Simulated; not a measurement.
# A series of single points on Rh

System: Rh (P6₃/mmc, 2 atoms in the cell).
Method: DFT r2SCAN, scalar-relativistic, plane waves, PAW, no spin polarisation.

The 5 runs differ only in the geometry, by a strain of the cell at fixed fractional positions. Against run 3, the strain is εzz = η. The structure derives from a Materials Project entry.

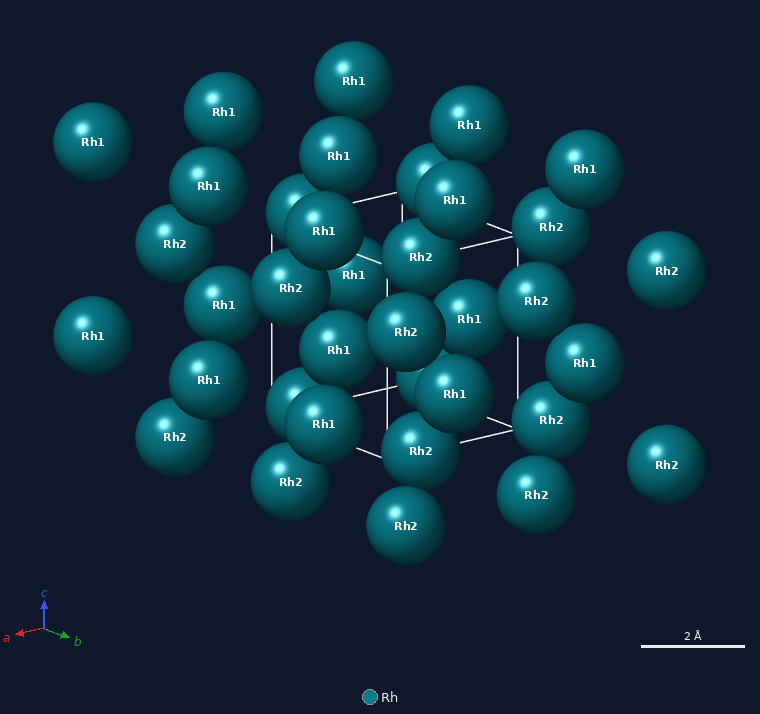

Figure 1. The structure of run 3 (spheres-only view of the cell of the calculation, repeated 3 × 3 × 2, seen at an oblique angle; atoms are numbered from 1 in the order of the input). An atom can appear more than once, as a periodic image.

**Input of run 3**
```yaml
crystal:
  lattice:
    - [2.7719437279, 0.0, 0.0]
    - [-1.3859718639, 2.4005736862, 0.0]
    - [0.0, 0.0, 4.428489]
  atoms:
    - { symbol: Rh, position: [0.6666666667, 0.3333333333, 0.75] }
    - { symbol: Rh, position: [0.3333333333, 0.6666666667, 0.25] }
basis:
  ecutwfc: 500
kpoints:
  mp_grid: { grid: [18, 18, 12] }
hamiltonian:
  xc: r2scan
scf:
  occupations: { method: gaussian, width: 0.15 }
output:
  forces: true
  stress: true
  eigenvalues: true
```

Command:
```bash
dft run input.yaml --threads 1 --pin off --max-ram 2560MiB --backend cpu --events-out ev --progress --plain --runs-dir out
```

Run 2 differs from it as follows:
```diff
-    - [0.0, 0.0, 4.428489]
+    - [0.0, 0.0, 4.362061665]
```

**Results, with one run withheld**

| run | strain parameter η (%) | free energy per atom, from the lowest run given (meV) | pressure (GPa) |
| --- | --- | --- | --- |
| 1 | −3.0000 | 0.00 | −8.82 |
| 2 | −1.5000 | ? | ? |
| 3 | 0.0000 | 25.95 | −15.81 |
| 4 | 1.5000 | 50.07 | −18.62 |
| 5 | 3.0000 | 80.14 | −21.04 |

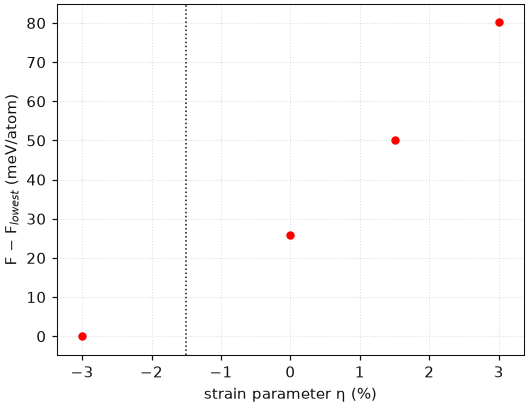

Figure 2. Free energy per atom of the runs given; the dotted line marks run 2.

Estimate the energy of run 2 from the others.

A quadratic polynomial in the coordinate, fitted to the 4 runs given, misses them by at most 0.32 meV per atom. With x = η − 0.3750, it reads F = 31.428 + 14.543 x + 1.5465 x² (meV per atom). At run 2 it gives 9.60 meV per atom, and the run itself gives 8.90. The fit has no minimum inside this range. The fit misses that run by 0.70 meV per atom.

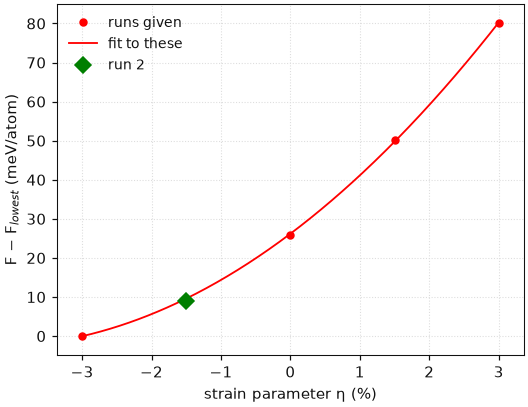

Figure 3. The fit and the withheld run.

**Output, shortened to warnings, some set-up lines, iterations and results (run 2)**
```
Basis set: ecut = 500 eV, 723 PW (Γ), exchange–correlation on 96×96×128 points (64 copies of the dense FFT grid, shifted against one another)
Symmetry: 24 space group operations
k-points: 259 of 3888
Initial density: superposition of atomic densities (neutral atoms: chi_scale 0, normalization atom), corrected by the library's trained network
[...]
SCF iter   1: F=—  HF=-12830.381181 eV  |F-HF|=—  |Δ(HF+E_count)|=         —  Δρ=1.08e-2  dr2=8.19e-3  dr2_τ=1.03e-2  ethr=1.77e-3  ⟨swp⟩=4.9  Hψ=21416  notcnv=0
SCF iter   2: F=—  HF=-12830.400749 eV  |F-HF|=—  |Δ(HF+E_count)|=   1.96e-2  Δρ=6.41e-3  dr2=3.68e-3  dr2_τ=4.55e-4  ethr=2.41e-5  ⟨swp⟩=2.0  Hψ=9870  notcnv=0
SCF iter   3: F=—  HF=-12830.403106 eV  |F-HF|=—  |Δ(HF+E_count)|=   2.36e-3  Δρ=1.75e-3  dr2=8.23e-4  dr2_τ=1.04e-4  ethr=1.08e-5  ⟨swp⟩=2.0  Hψ=7818  notcnv=0
SCF iter   4: F=—  HF=-12830.402959 eV  |F-HF|=—  |Δ(HF+E_count)|=   1.47e-4  Δρ=4.16e-4  dr2=1.61e-5  dr2_τ=1.30e-5  ethr=2.42e-6  ⟨swp⟩=3.0  Hψ=10225  notcnv=0
SCF iter   5: F=—  HF=-12830.402988 eV  |F-HF|=—  |Δ(HF+E_count)|=   2.85e-5  Δρ=1.60e-4  dr2=2.14e-6  dr2_τ=5.16e-7  ethr=4.73e-8  ⟨swp⟩=2.7  Hψ=10627  notcnv=0
SCF iter   6: F=—  HF=-12830.403003 eV  |F-HF|=—  |Δ(HF+E_count)|=   1.52e-5  Δρ=3.73e-5  dr2=1.72e-7  dr2_τ=2.20e-8  ethr=6.29e-9  ⟨swp⟩=2.0  Hψ=9455  notcnv=0
SCF iter   7: F=-12830.403003 eV  HF=-12830.403003 eV  |F-HF|=6.85e-8  |Δ(HF+E_count)|=   1.98e-7  Δρ=1.16e-5  dr2=2.95e-8  dr2_τ=1.25e-9  ethr=2.94e-10  ⟨swp⟩=5.0  Hψ=21526  …
SCF 1 converged in 7 iterations: F = -12830.403003 eV  dr2 = 2.95e-8
SCF converged after 7 iterations
Free energy (F): -12830.403003 eV
Harris-Foulkes:  -12830.403003 eV  (|F-HF|=6.85e-8)
Internal energy: -12830.363784 eV  (E = F + TS)
E sigma→0 (E₀):  -12830.383394 eV
Entropy (-TS):   -0.039219 eV (-19.609 meV/atom)
Fermi energy:    20.801975 eV
--- Per-component energies (eV) ---
  E_band       = -248.796774
  E_kinetic    = 1143.053315
  E_local      = -3263.871557  (includes V_loc(G=0)·N_el)
  E_nonlocal   = 711.142514
  E_hartree    = 1147.016843
  E_xc         = -432.116750
  E_vxc        = -626.055718  (∫ρ·V_xc dr)
  E_paw        = -7208.432968  (= ΣΔE_a)
  E_vpaw       = -549.513575  (= ΣTr[D̂ρ^β])
  E_aug_tail   = 0.001220  (compensation charges beyond the density's cutoff)
  E_vtau       = 42.409658  (kinetic-family band-sum trace: ∫τ·v_τ [+ j·A + Jᵃ·Aᵃ] dr)
  E_ewald      = -4926.416482
  E_core_change = -0.739919  (= ΣΔE_core)
  E_smearing   = -0.039219  (= −TS)
  E_closure    = -0.000000  (closes the sum)
  Σ components = -12830.403003   (vs F -12830.403003, Δ=0.00e0)
--- Forces (eV/Å), atoms counted from 1 ---
  atom   1  Rh    -0.00000000     0.00000000     0.00000000
  atom   2  Rh     0.00000000    -0.00000000     0.00000000
  max |Σ_I F_I| component: 6.94e-18 eV/Å
--- Stress (GPa, compression-positive) ---
      -14.069052       0.000000       0.000000
        0.000000     -14.069052       0.000000
        0.000000       0.000000      -9.534919
  P = ⅓ Tr σ = -12.5577 GPa (-125.577 kbar)
```

Cost: 5 timed runs behind this (r2SCAN single point; inputs of 2 atoms) took 26 to 34 s of wall time each (median 31 s), on one thread of Intel Xeon at 2.5 GHz (Skylake/Cascade Lake). The hosts were shared with other jobs. The program was a development build.
